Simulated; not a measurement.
System: TaN, space group P-6m2 (No. 187).

Structure:
```yaml
crystal:
  lattice:
    - [2.95047, 0.00000, 0.00000]
    - [-1.47524, 2.55518, 0.00000]
    - [0.00000, 0.00000, 2.89735]
  atoms:
    - { symbol: Ta, position: [0.33333, 0.66667, 0.50000] }
    - { symbol: N, position: [0.00000, 0.00000, 0.00000] }
```

One of the inputs:
```
crystal:
  lattice:
    - [2.9504707845, 0.0, 0.0]
    - [-1.4752353923, 2.5551826525, 0.0]
    - [0.0, 0.0, 2.8973536948]
  atoms:
    - { symbol: Ta, position: [0.3333333333, 0.6666666667, 0.5] }
    - { symbol: "N", position: [0.0, 0.0, 0.0] }
basis:
  ecutwfc: 420
kpoints:
  mp_grid: { grid: [18, 18, 14] }
hamiltonian:
  xc: pbe
scf:
  occupations: { method: fermi_dirac, width: 0.15 }
output:
  eigenvalues: true
phonons:
  method: dfpt
  eigenvectors: true
```

Launched with:
```bash
dft run input.yaml --threads 1 --pin off --max-ram 3072MiB --backend cpu --events-out ev --progress --plain --runs-dir out
```

Method: mode Grüneisen parameters, minus d ln(frequency) over d ln(volume), from cells at 0.98 and 1.02 times the rest volume with shape and atoms relaxed, modes matched by rank; plane waves with PAW datasets, Γ-centred k mesh. Level: PBE, no spin polarisation.

- wave cutoff: 420 eV
- k mesh: 18×18×14
- occupations: Fermi–Dirac
- smearing width: 0.15 eV
- phonon method: linear response
- q mesh: 1×1×1

Describe the result: the mode Grüneisen parameters against frequency.

They run from 1.73 to 2.31; none is negative, so every mode shown stiffens under compression.

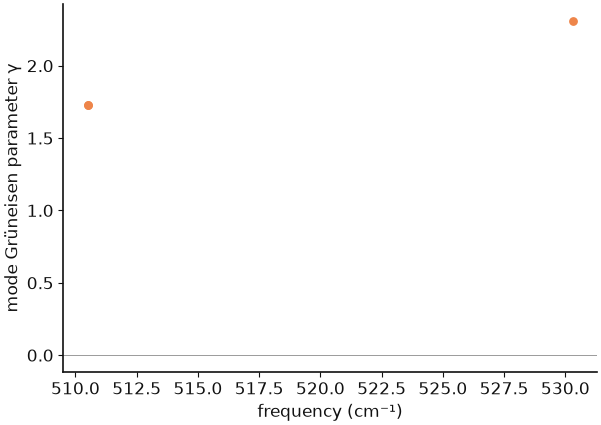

Caveats: metal sensitive to the k mesh.

Wall times: PBE cell relaxation (2 atoms), 14 s on one thread of AMD EPYC 9R45 (Zen 5); PBE fixed-volume relaxation (2 runs, 2 atoms), 28 s each on one thread of Intel Xeon Platinum 8488C (Sapphire Rapids); PBE phonon run (3 runs), 62 s each on one thread of Intel Xeon Platinum 8488C (Sapphire Rapids). This isn't a like-for-like benchmark. The hosts were shared, and the program was a development build.
